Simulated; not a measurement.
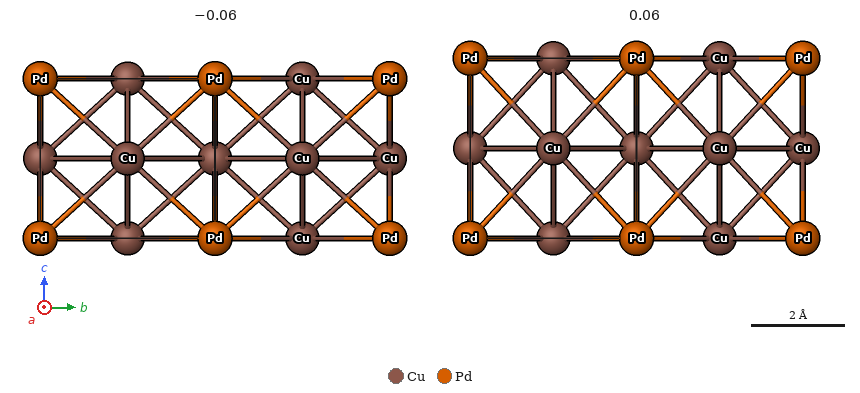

Crystalline Cu3Pd (set up in Pm-3m), under uniaxial strain along c (a, b relaxed, atoms fixed by symmetry), with energies (extrapolated to zero smearing) counted from the relaxed crystal, which is the row at zero. The picture shows the first and the last member. Style: ball-and-stick. Shown: the cell of the calculation, repeated 1 × 2 × 1 with one cell outlined, along the a axis.

Computed with an electronic-structure code: DFT PBEsol, scalar-relativistic, plane waves, PAW. Settings: plane-wave cutoff 420 eV; k-point mesh 14 × 14 × 14; occupations gaussian; smearing width 0.1 eV; no spin polarisation; force threshold 0.008 eV/Å.

| strain | energy (meV/atom) | a (Å) | c (Å) |
| --- | --- | --- | --- |
| −0.06 | 9.89 | 3.759 | 3.435 |
| −0.04 | 4.77 | 3.721 | 3.508 |
| −0.02 | 1.19 | 3.686 | 3.581 |
| 0.0 | 0.00 | 3.654 | 3.654 |
| 0.02 | 1.30 | 3.625 | 3.727 |
| 0.04 | ? | ? | ? |
| 0.06 | 13.71 | 3.577 | 3.873 |

Question: One row is withheld. What does the calculation give there?

Answer: A parabola through three neighbouring rows (0.0, 0.02, 0.06) gives, with Lagrange weights, (−0.3333)(0.00) + (1.0000)(1.30) + (0.3333)(13.71) = 5.87 meV/atom. The calculation gives 5.71 meV/atom (a = 3.599 Å, c = 3.800 Å). The estimate is 0.16 meV/atom too high. From the first member to the last: Cu–Cu 2.658 → 2.529 Å, Cu–Pd 2.658 → 2.529 Å, Cu–Pd 2.546 → 2.636 Å.

The whole series:

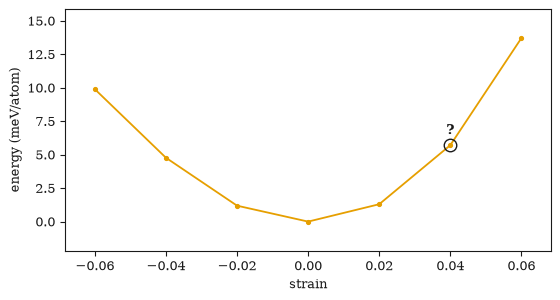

Each member starts from this one structure; whether another phase lies lower wasn't checked.

Wall times with 4 atoms in the input, where recorded: PBEsol single point, 24 s on one thread of Arm Neoverse N1; PBEsol cell relaxation (6 runs), 45 to 77 s each on one thread of AMD EPYC 9R45 (Zen 5). Launch command: `dft run input.yaml --threads 1 --pin off --max-ram 2560MiB --backend cpu --events-out ev --progress --plain --runs-dir out`. The times give a sense of scale, and aren't a controlled comparison. The hosts were shared with other jobs. The program was a development build.
